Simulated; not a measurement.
# Band-structure calculation, with input and output: ZnCl2

ZnCl2 (6 atoms in the cell), computed with DFT, r2SCAN, plane waves, PAW, no spin polarisation.

The structure derives from an entry of the Crystallography Open Database. The geometry comes from this level: r2scan-rvv10 (a point of a series of strains). It belongs to a series of runs on one base structure; here: uniaxial_z strain -1.1%.

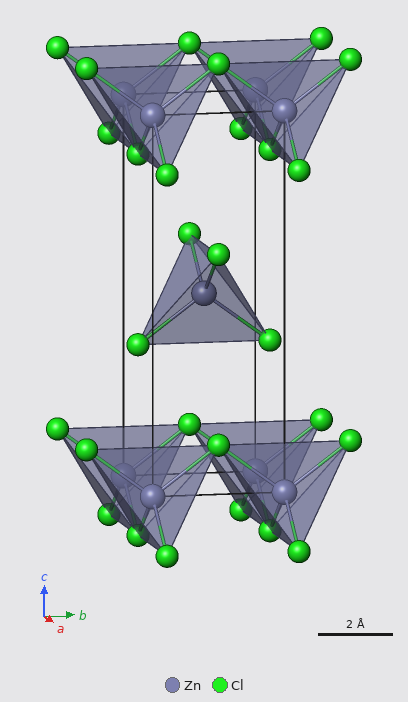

Fig. 1: The input geometry (polyhedral view of the cell of the calculation, seen slightly off an axis; polyhedra are completed across the faces of the cell). An atom can appear more than once, as a periodic image.

## Key numbers

```json
{"quantity": "outcome", "value": "converged"}
{"quantity": "space group (tolerance 0.01 Å)", "value": "P4₂/nmc (137)"}
{"quantity": "electrons treated", "value": "52"}
{"quantity": "free energy", "value": "−10993.6635 eV"}
{"quantity": "Fermi energy", "value": "1.922 eV"}
{"quantity": "gap on the k-point mesh", "value": "4.48 eV"}
{"quantity": "pressure", "value": "1.03 GPa"}
{"quantity": "largest force (length of the vector)", "value": "0.021 eV/Å"}
{"quantity": "hardware", "value": "4 threads of Arm Neoverse V2, 24 GiB of memory available, shared host"}
{"quantity": "wall time", "value": "9.9 s (CPU time 38 s)"}
{"quantity": "peak memory", "value": "0.75 GiB"}
```

## Input
```yaml
crystal:
  lattice:
    - [3.6574395498, 0.0, 0.0]
    - [0.0, 3.6574395498, 0.0]
    - [0.0, 0.0, 10.4547385299]
  atoms:
    - { symbol: Zn, position: [0.0, 0.0, 0.0] }
    - { symbol: Zn, position: [0.5, 0.5, 0.5] }
    - { symbol: Cl, position: [0.0, 0.5, 0.1288725082] }
    - { symbol: Cl, position: [0.0, 0.5, 0.6288725082] }
    - { symbol: Cl, position: [0.5, 0.0, 0.3711274918] }
    - { symbol: Cl, position: [0.5, 0.0, 0.8711274918] }
kpoints:
  mp_grid: { grid: [8, 8, 4] }
  band_path:
    path:
      - [0.0, 0.0, 0.0]
      - [0.0, 0.5, 0.0]
      - [0.5, 0.5, 0.0]
      - [0.0, 0.0, 0.5]
      - [0.0, 0.5, 0.5]
      - [0.5, 0.5, 0.5]
    npoints: 1
hamiltonian:
  xc: r2scan
scf:
  occupations: { method: fixed }
  n_extra_bands: 5
output:
  forces: true
  stress: true
  eigenvalues: true
  write_density: true
  write_potential: true
  elf: true
  volumetric_format: npy
```

Run as:
```bash
dft run input.yaml --threads 4 --pin off --max-ram 4608MiB --backend cpu --events-out ev --progress --plain --runs-dir out
```

## The program's output
```
scf.n_extra_bands = 5 over 26 filled bands (N_el = 52.0): the run solves 31 bands
Engine: dft, aarch64-unknown-linux-gnu
Pseudopotentials: kind: paw
Pseudopotential: Zn, paw, valence charge 12, recommended cutoff 500 eV (meta_gga), Zn.paw
Pseudopotential: Cl, paw, valence charge 7, recommended cutoff 500 eV (meta_gga), Cl.paw
Functional definition: r2SCAN
  parameter k0 = 0.174
  parameter k1 = 0.065
  parameter a1 = 4.9479
  exchange = r2scan_x(k0 = k0, k1 = k1, a1 = a1)
  correlation = r2scan_c
Crystal: 6 atoms, lattice volume = 139.852 Å³
Basis set: ecut = 500 eV, 3575 PW (Γ), exchange–correlation on 108×108×320 points (64 copies of the dense FFT grid, shifted against one another)
Bands: 31, of which v1, the nominal top of the filled ones, is band 26 counted from 1 (25 counted from 0)
Symmetry: 16 space group operations
Space group: P42/nmc (ITA 137), of the structure as read, at distance tolerance 5.2e-5 Å
k-points: 45 of 256
Non-local potential: Zn, projectors of the file, l = 0: 2, l = 1: 2, l = 2: 3, l = 3: 1
Non-local potential: Cl, projectors of the file, l = 0: 2, l = 1: 2, l = 2: 2
PAW form: soft (Blöchl's): semilocal exchange-correlation on the pseudo side does not see the compensation charge
PAW frozen core: Zn, regenerated for the run's functional (the file was generated under x = pbe(κ = 0.804, μ = 0.2195149727645171), c = pbe(β = 0.06672455060314922))
PAW frozen core: Cl, regenerated for the run's functional (the file was generated under x = pbe(κ = 0.804, μ = 0.2195149727645171), c = pbe(β = 0.06672455060314922))
PAW one-centre angular grid: Zn, 590 points (default); XC on 261 of its mesh's 2673 points in the sphere
PAW one-centre angular grid: Cl, 302 points (default); XC on 160 Gauss nodes
Initial density: superposition of atomic densities (neutral atoms: chi_scale 0, normalization atom), corrected by the library's trained network
Initial wavefunctions: pseudopotential atomic-orbital guess
Functional: x = r2scan, c = r2scan; τ floored in thin density (d = 2e-4 eV/Å³)
SCF iter   1: F=—  HF=-10993.665982 eV  |F-HF|=—  |Δ(HF+E_count)|=         —  Δρ=1.19e-2  dr2=9.14e-2  dr2_τ=2.49e-2  ethr=1.77e-3  ⟨swp⟩=5.0  Hψ=5424  notcnv=0  defer=130
preconditioner: auto → Resta (q_TF=auto, 2.314 Å⁻¹)  ε∞=4.3  [insulator: Δε(μ)=4.449 eV  Ē_g=12.513 eV  n_scr=26 (ndim 8)  ℏωp=22.6 eV  f_vac=0.051  ε∞_Penn≈4.3]
SCF iter   2: F=—  HF=-10993.667276 eV  |F-HF|=—  |Δ(HF+E_count)|=   1.29e-3  Δρ=2.62e-3  dr2=8.27e-3  dr2_τ=5.20e-4  ethr=1.76e-4  ⟨swp⟩=2.0  Hψ=2839  notcnv=0  defer=132
SCF iter   3: F=—  HF=-10993.664044 eV  |F-HF|=—  |Δ(HF+E_count)|=   3.23e-3  Δρ=2.73e-3  dr2=5.43e-3  dr2_τ=4.04e-5  ethr=1.59e-5  ⟨swp⟩=2.0  Hψ=2431  notcnv=0  defer=135
SCF iter   4: F=—  HF=-10993.663496 eV  |F-HF|=—  |Δ(HF+E_count)|=   5.48e-4  Δρ=1.06e-3  dr2=9.19e-4  dr2_τ=2.19e-5  ethr=1.04e-5  ⟨swp⟩=2.0  Hψ=1441  notcnv=0  defer=135
SCF iter   5: F=—  HF=-10993.663452 eV  |F-HF|=—  |Δ(HF+E_count)|=   4.42e-5  Δρ=2.29e-4  dr2=5.73e-5  dr2_τ=6.84e-7  ethr=1.77e-6  ⟨swp⟩=2.0  Hψ=2211  notcnv=0  defer=79
SCF iter   6: F=—  HF=-10993.663459 eV  |F-HF|=—  |Δ(HF+E_count)|=   7.24e-6  Δρ=3.66e-5  dr2=1.83e-6  dr2_τ=1.26e-8  ethr=1.10e-7  ⟨swp⟩=2.2  Hψ=2399  notcnv=0  defer=56
SCF iter   7: F=-10993.663459 eV  HF=-10993.663459 eV  |F-HF|=5.85e-9  |Δ(HF+E_count)|=   1.92e-7  Δρ=3.42e-6  dr2=2.14e-8  dr2_τ=1.49e-9  ethr=1.92e-10  ⟨swp⟩=13.9  Hψ=11982  notcnv=0
SCF 1 converged in 7 iterations: F = -10993.663459 eV  dr2 = 2.14e-8
  greatest PAW one-centre occupation: 0.986 electrons in one spin orbital (limit 2), on the Zn atom at site 1 (counted from 0), in its partial waves of l = 2
```

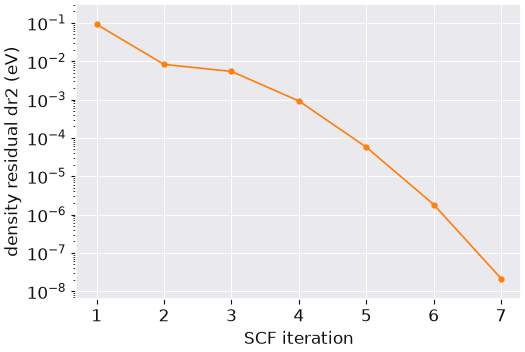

Fig. 2: Convergence of the self-consistent field: density residual dr2 against the SCF iteration. The residual falls at every step.

```
NSCF: frozen V_eff on 6 k-points
SCF converged after 7 iterations
Free energy (F): -10993.663459 eV
Harris-Foulkes:  -10993.663459 eV  (|F-HF|=5.85e-9)
Internal energy: -10993.663459 eV  (E = F + TS)
E sigma→0 (E₀):  -10993.663459 eV
Fermi energy:    1.922309 eV
--- Per-component energies (eV) ---
  E_band       = -157.651360
  E_kinetic    = 903.022268
  E_local      = -5405.060708  (includes V_loc(G=0)·N_el)
  E_nonlocal   = 1356.908921
  E_hartree    = 2204.378722
  E_xc         = -661.768860
  E_vxc        = -642.088004  (∫ρ·V_xc dr)
  E_paw        = -6372.704021  (= ΣΔE_a)
  E_vpaw       = -812.861051  (= ΣTr[D̂ρ^β])
  E_aug_tail   = 0.000053  (compensation charges beyond the density's cutoff)
  E_vtau       = 33.670905  (kinetic-family band-sum trace: ∫τ·v_τ [+ j·A + Jᵃ·Aᵃ] dr)
  E_ewald      = -3017.528969
  E_core_change = -0.910865  (= ΣΔE_core)
  E_smearing   = -0.000000  (= −TS)
  E_closure    = -0.000000  (closes the sum)
  Σ components = -10993.663459   (vs F -10993.663459, Δ=0.00e0)
--- Forces (eV/Å), atoms counted from 1 ---
  atom   1  Zn     0.00000000     0.00000000     0.00000000
  atom   2  Zn     0.00000000     0.00000000    -0.00000000
  atom   3  Cl     0.00000000     0.00000000    -0.02107712
  atom   4  Cl     0.00000000     0.00000000    -0.02107712
  atom   5  Cl    -0.00000000     0.00000000     0.02107712
  atom   6  Cl     0.00000000     0.00000000     0.02107712
  max |Σ_I F_I| component: 4.16e-17 eV/Å
--- Stress (GPa, compression-positive) ---
        1.032252       0.000000       0.000000
        0.000000       1.032252       0.000000
        0.000000       0.000000       1.028722
  P = ⅓ Tr σ = 1.0311 GPa (10.311 kbar)
--- Band table (eV; the first three rows and the last of 45) ---
  k-point 0: bands = ["-12.8924", "-12.6184", "-12.4024", "-12.0931", "-3.5498", "-3.5498", "-3.5229", "-3.5229", "-3.4013", "-3.2993", "-3.2216", "-3.1885", "-2.8917", "-2.8915", "-1.3449", "-0.7259", "0.3144", "0.3144", "0.6171", "0.6171", "0.7138", "1.5278", "1.5278", "1.7861", "1.9223", "1.9223", "6.3990", "7.7217", "8.1596", "8.8022", "11.1510"]
  k-point 1: bands = ["-12.8667", "-12.6901", "-12.3255", "-12.1240", "-3.5487", "-3.5487", "-3.5241", "-3.5241", "-3.3901", "-3.3209", "-3.2113", "-3.1906", "-2.8917", "-2.8916", "-1.2743", "-0.8499", "0.3474", "0.3474", "0.5636", "0.5636", "0.8929", "1.5859", "1.5859", "1.6348", "1.8844", "1.8844", "6.5935", "7.5247", "8.2416", "8.6895", "11.1151"]
  k-point 2: bands = ["-12.7939", "-12.7939", "-12.2093", "-12.2093", "-3.5475", "-3.5475", "-3.5253", "-3.5253", "-3.3596", "-3.3596", "-3.1979", "-3.1979", "-2.8916", "-2.8916", "-1.0852", "-1.0852", "0.4110", "0.4110", "0.4813", "0.4813", "1.2746", "1.2746", "1.6632", "1.6632", "1.8256", "1.8256", "7.0569", "7.0569", "8.4521", "8.4521", "11.1176"]
  k-point 44: bands = ["-12.0755", "-12.0755", "-12.0755", "-12.0755", "-3.3059", "-3.3059", "-3.2825", "-3.2825", "-3.2439", "-3.2439", "-2.9315", "-2.9315", "-2.9315", "-2.9315", "-2.2489", "-2.2489", "-0.6852", "-0.6852", "0.1720", "0.1720", "0.1720", "0.1720", "0.3684", "0.3684", "0.6378", "0.6378", "8.8988", "8.8988", "9.1773", "9.1773", "9.1773"]
```

## File bands.tsv
```
# k_distance	band_0	band_1	band_2	band_3	band_4	band_5	band_6	band_7	band_8	band_9	band_10	band_11	band_12	band_13	band_14	band_15	band_16	band_17	band_18	band_19	band_20	band_21	band_22	band_23	band_24	band_25	band_26	band_27	band_28	band_29	band_30
# fermi_ev = 1.922309
# lock_threshold_ev = 1e-6
# [0, 0, 0] at k_distance = 0.000000
# [0, 0.5, 0] at k_distance = 0.858960
# [0.5, 0.5, 0] at k_distance = 1.717919
# [0, 0, 0.5] at k_distance = 2.969286
# [0, 0.5, 0.5] at k_distance = 3.828246
# [0.5, 0.5, 0.5] at k_distance = 4.687205
# levels_relative_to = fermi_ev
# free_energy_ev = -10993.663459
# largest_residual_norms_ev = 6.040e-4 8.150e-4 6.391e-4 6.615e-4 1.379e-3 1.631e-3 1.147e-3 1.626e-3 9.960e-4 1.081e-3 1.116e-3 1.178e-3 9.293e-4 1.141e-3 1.526e-3 1.945e-3 7.453e-4 1.051e-3 5.385e-4 1.826e-3 1.161e-3 1.300e-3 1.604e-3 1.678e-3 1.678e-3 1.950e-3 6.322e-4 7.783e-4 8.367e-4 1.437e-3 1.698e-3
0.000000	-14.814673	-14.540671	-14.324695	-14.015446	-5.472141	-5.472140	-5.445217	-5.445217	-5.323565	-5.221634	-5.143948	-5.110791	-4.814028	-4.813851	-3.267170	-2.648186	-1.607869	-1.607869	-1.305252	-1.305252	-1.208525	-0.394483	-0.394483	-0.136225	0.000000	0.000000	4.476693	5.799389	6.237258	6.879905	9.228720
0.858960	-14.258478	-14.258478	-14.157591	-14.157591	-5.423869	-5.423869	-5.349306	-5.349306	-4.933624	-4.933624	-4.932942	-4.932942	-4.815563	-4.815563	-4.413653	-4.413653	-2.669733	-2.669733	-1.508449	-1.508449	-0.954679	-0.954679	-0.583790	-0.583790	-0.252856	-0.252856	5.964632	5.964632	8.831799	8.831799	9.300221
1.717919	-13.999755	-13.999755	-13.995952	-13.995952	-5.247529	-5.247529	-5.190215	-5.190215	-5.161110	-5.161110	-4.871681	-4.871681	-4.835058	-4.835058	-4.169339	-4.169339	-2.601295	-2.601295	-1.861542	-1.861542	-1.634802	-1.634802	-1.633265	-1.633265	-1.208823	-1.208823	6.637426	6.637426	6.908204	6.908204	8.091114
2.969286	-14.716181	-14.716181	-14.131611	-14.131611	-5.469820	-5.469820	-5.447620	-5.447620	-5.281929	-5.281929	-5.120216	-5.120216	-4.813932	-4.813932	-3.007469	-3.007469	-1.511314	-1.511314	-1.441033	-1.441033	-0.647726	-0.647726	-0.259145	-0.259145	-0.096752	-0.096752	5.134600	5.134600	6.529785	6.529785	9.195246
3.828246	-14.258257	-14.258257	-14.157823	-14.157823	-5.423870	-5.423870	-5.346785	-5.346785	-4.957668	-4.957668	-4.932930	-4.932930	-4.815240	-4.815240	-4.357435	-4.357435	-2.821878	-2.821878	-1.119857	-1.119857	-0.954655	-0.954655	-0.865654	-0.865654	-0.252912	-0.252912	6.033282	6.033282	8.588470	8.588470	9.430244
4.687205	-13.997857	-13.997857	-13.997857	-13.997857	-5.228183	-5.228183	-5.204802	-5.204802	-5.166212	-5.166212	-4.853760	-4.853760	-4.853760	-4.853760	-4.171200	-4.171200	-2.607511	-2.607511	-1.750324	-1.750324	-1.750324	-1.750324	-1.553864	-1.553864	-1.284469	-1.284469	6.976462	6.976462	7.254972	7.254972	7.254972
```

## File v_z.tsv
```
# z_ang	v_es[eV]	v_tot[eV]
# format = dft-planar-average/11
# xc	r2scan
# density_cutoff_ev	2000
# datasets	Zn=:simpson_from_first_knot:soft:shift=0	Cl=:simpson_from_first_knot:soft:shift=0
# lattice	3.657439550	0.000000000	0.000000000
# lattice	0.000000000	3.657439550	0.000000000
# lattice	0.000000000	0.000000000	10.454738530
# sites	6
# site	30	0.000000000	0.000000000	0.000000000
# site	30	1.828719775	1.828719775	5.227369265
# site	17	0.000000000	1.828719775	1.347328377
# site	17	0.000000000	1.828719775	6.574697642
# site	17	1.828719775	0.000000000	3.880040888
# site	17	1.828719775	0.000000000	9.107410153
0.000000	-3.808890e-1	-1.055372e1
0.130684	-2.256626e-1	-1.036285e1
0.261368	2.025806e-1	-9.922774e0
0.392053	7.972283e-1	-9.258230e0
0.522737	1.310313e0	-8.671801e0
0.653421	1.475353e0	-8.504146e0
0.784105	1.316103e0	-8.805854e0
0.914790	9.291531e-1	-9.411206e0
1.045474	3.815757e-1	-1.010242e1
1.176158	-4.232304e-2	-1.058739e1
1.306842	-9.339922e-2	-1.057002e1
1.437527	2.773424e-1	-1.000995e1
1.568211	1.085933e0	-8.882634e0
1.698895	2.289073e0	-7.237345e0
1.829579	3.807774e0	-5.105392e0
1.960263	5.469828e0	-2.750841e0
2.090948	6.986671e0	-5.506031e-1
2.221632	8.050231e0	1.246416e0
2.352316	8.639836e0	2.485789e0
2.483000	8.944289e0	3.164680e0
2.613685	9.039158e0	3.387420e0
2.744369	8.944289e0	3.164680e0
2.875053	8.639836e0	2.485789e0
3.005737	8.050231e0	1.246416e0
3.136422	6.986671e0	-5.506031e-1
3.267106	5.469828e0	-2.750841e0
3.397790	3.807774e0	-5.105392e0
3.528474	2.289073e0	-7.237345e0
3.659158	1.085933e0	-8.882634e0
3.789843	2.773424e-1	-1.000995e1
3.920527	-9.339922e-2	-1.057002e1
4.051211	-4.232304e-2	-1.058739e1
4.181895	3.815757e-1	-1.010242e1
4.312580	9.291531e-1	-9.411206e0
4.443264	1.316103e0	-8.805854e0
4.573948	1.475353e0	-8.504146e0
4.704632	1.310313e0	-8.671801e0
4.835317	7.972283e-1	-9.258230e0
4.966001	2.025806e-1	-9.922774e0
5.096685	-2.256626e-1	-1.036285e1
5.227369	-3.808890e-1	-1.055372e1
5.358053	-2.256626e-1	-1.036285e1
5.488738	2.025806e-1	-9.922774e0
5.619422	7.972283e-1	-9.258230e0
5.750106	1.310313e0	-8.671801e0
5.880790	1.475353e0	-8.504146e0
6.011475	1.316103e0	-8.805854e0
6.142159	9.291531e-1	-9.411206e0
6.272843	3.815757e-1	-1.010242e1
6.403527	-4.232304e-2	-1.058739e1
6.534212	-9.339922e-2	-1.057002e1
6.664896	2.773424e-1	-1.000995e1
6.795580	1.085933e0	-8.882634e0
6.926264	2.289073e0	-7.237345e0
7.056949	3.807774e0	-5.105392e0
7.187633	5.469828e0	-2.750841e0
7.318317	6.986671e0	-5.506031e-1
7.449001	8.050231e0	1.246416e0
7.579685	8.639836e0	2.485789e0
7.710370	8.944289e0	3.164680e0
7.841054	9.039158e0	3.387420e0
7.971738	8.944289e0	3.164680e0
8.102422	8.639836e0	2.485789e0
8.233107	8.050231e0	1.246416e0
8.363791	6.986671e0	-5.506031e-1
8.494475	5.469828e0	-2.750841e0
8.625159	3.807774e0	-5.105392e0
8.755844	2.289073e0	-7.237345e0
8.886528	1.085933e0	-8.882634e0
9.017212	2.773424e-1	-1.000995e1
9.147896	-9.339922e-2	-1.057002e1
9.278580	-4.232304e-2	-1.058739e1
9.409265	3.815757e-1	-1.010242e1
9.539949	9.291531e-1	-9.411206e0
9.670633	1.316103e0	-8.805854e0
9.801317	1.475353e0	-8.504146e0
9.932002	1.310313e0	-8.671801e0
10.062686	7.972283e-1	-9.258230e0
10.193370	2.025806e-1	-9.922774e0
10.324054	-2.256626e-1	-1.036285e1
```

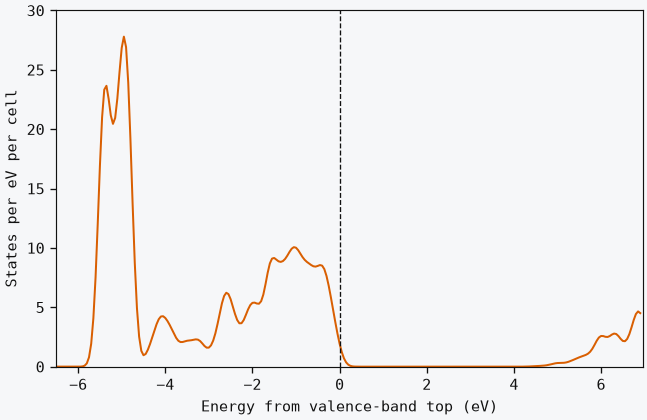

Fig. 3: Density of states (the curve is built from the levels of the k mesh with Gaussians 0.3 eV wide, which also blur the band edges), with energies from the valence-band top. There is a gap of 4.48 eV on the k-point mesh. Small ripples come from the finite k-point mesh.

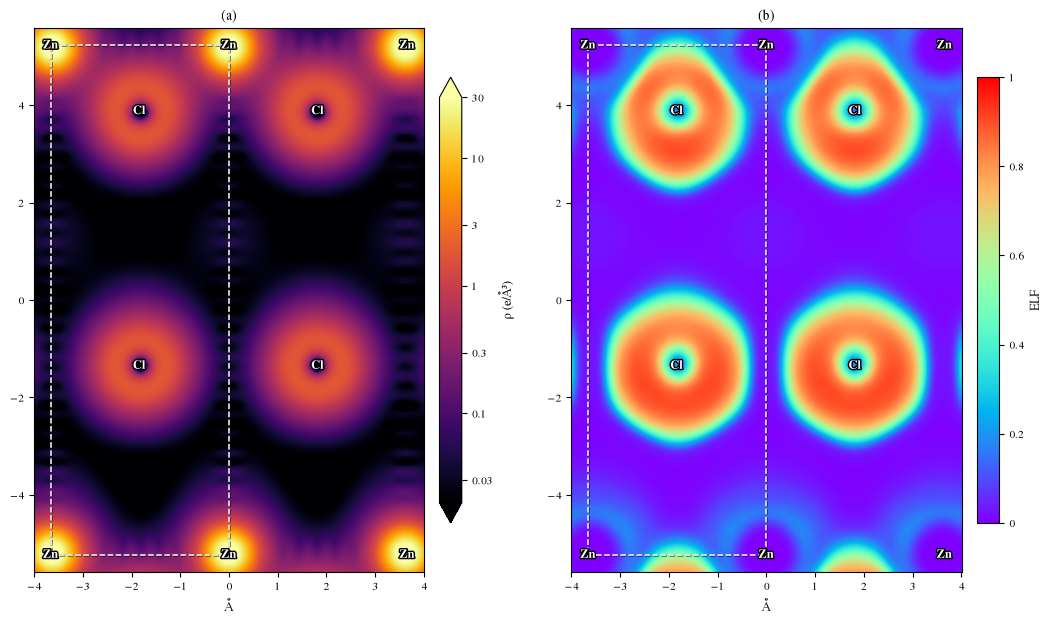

Fig. 4: (a) valence charge density (pseudo); (b) electron localisation function on the (100) plane of the conventional cell. Zn–Cl (2.27 Å): ρ at the midpoint is about 0.55 e/Å³; the ELF is about 0.50 at the midpoint. The density dies away to nearly zero in the voids. In a PAW calculation such maps are meaningful between the atoms, not at the nuclei.

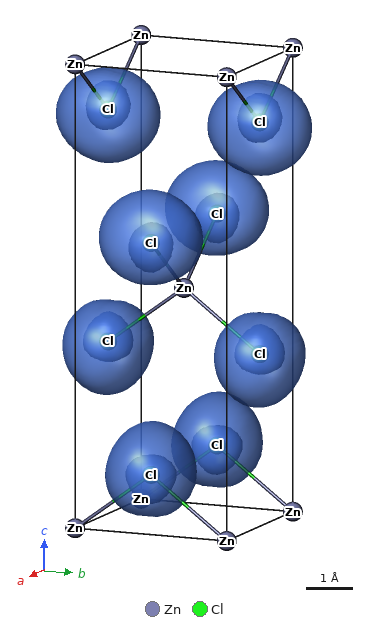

Fig. 5: Isosurface of the ELF at 0.8 (blue), seen slightly off an axis. Only the valence region is drawn (cores and ρ < 0.01 e/Å³ removed). Sticks mark near contacts. The outline is the cell set on symmetry axes. Along the contacts the grid gives the following. Zn–Cl (2.27 Å): the ELF is about 0.50 at the midpoint.
